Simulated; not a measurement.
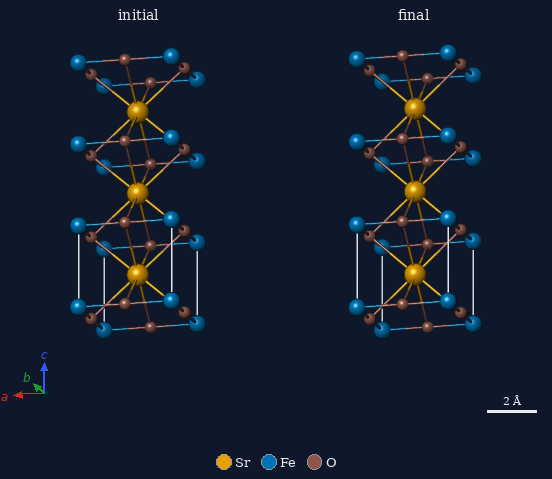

The structure of a crystal of SrFeO$_{2}$ (set up in P4/mmm) before (left) and after (right) a relaxation, at one scale.

Style: ball-and-stick. Shown: the cell of the calculation, repeated 1 × 1 × 3 with one cell outlined, from a free direction.

The calculation used DFT PBE, scalar-relativistic, plane waves, PAW. Settings: plane-wave cutoff 420 eV; k-point mesh 10 × 10 × 12; occupations gaussian; smearing width 0.1 eV; collinear spin; cell and atoms relaxed; force threshold 0.005 eV/Å; at most 80 steps.

Describe what moved and what it gained.

Answer. The run was cut off at its time limit before it had confirmed the relaxation, so the last structure need not be the relaxed one. The energy falls by 50.8 meV per cell of the calculation in 4 geometry steps. All forces vanish by symmetry, so only the cell relaxes. Pressure: −3.73 GPa at the start and −0.01 GPa at the end. The atoms keep their places relative to the cell (all moves are under 0.005 Å). The drawn cell changes as follows: a = b 3.991 → 3.903 Å (−2.2 %), c 3.475 → 3.533 Å (+1.7 %); the volume changes by −2.7 %. Some distances before and after: Sr–Sr 3.475 → 3.533 Å, Fe–O 1.996 → 1.952 Å, O–Sr 2.646 → 2.633 Å. Among the angles between lasting bonds that change: Sr–O–Sr 97.9° → 95.7°, Sr–O–Sr 82.1° → 84.3°. The space group stays P4/mmm (No. 123). The run took about 4 core-minutes on a shared host.
